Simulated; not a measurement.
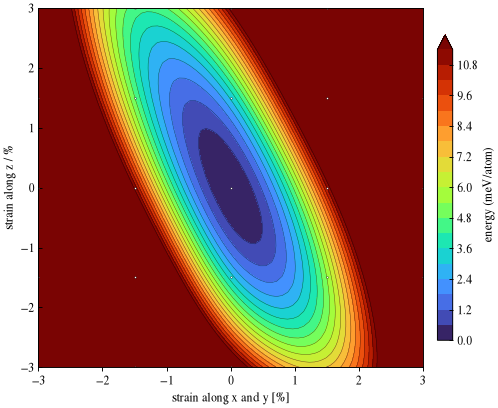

W₃O (Pm-3n, No. 223; 8 atoms in the cell). The cell is strained homogeneously, by one strain along x and y and another along z, with fractional coordinates fixed (x, y and z along the cube axes). First axis: strain along x and y. Second axis: strain along z. Grid: 5 × 5 points. Points are written as (first, second). Energies: meV/atom, counted from the lowest grid point. Computed with DFT PBEsol, scalar-relativistic, plane waves, PAW. Settings: cutoff 420 eV, k-mesh 8×8×8, gaussian smearing 0.15 eV, no spin polarisation.

In the figure: filled contours, dots at the grid points, one colour for all values above the top of the scale. Between grid points the surface is interpolated.

**Estimate the clamped-ion elastic constants that this map fixes.**

With the cell volume of 112.8 Å³, the curvatures of the interpolated surface at its minimum give C₁₁ + C₂₂ + 2C₁₂ ≈ 1100 GPa, C₃₃ ≈ 320 GPa and C₁₃ + C₂₃ ≈ 460 GPa (clamped ions, Cartesian axes of the cell). A stretch of 1 % along z with free sides (kept equal in x and y) would change the in-plane lengths by about −0.42 %.
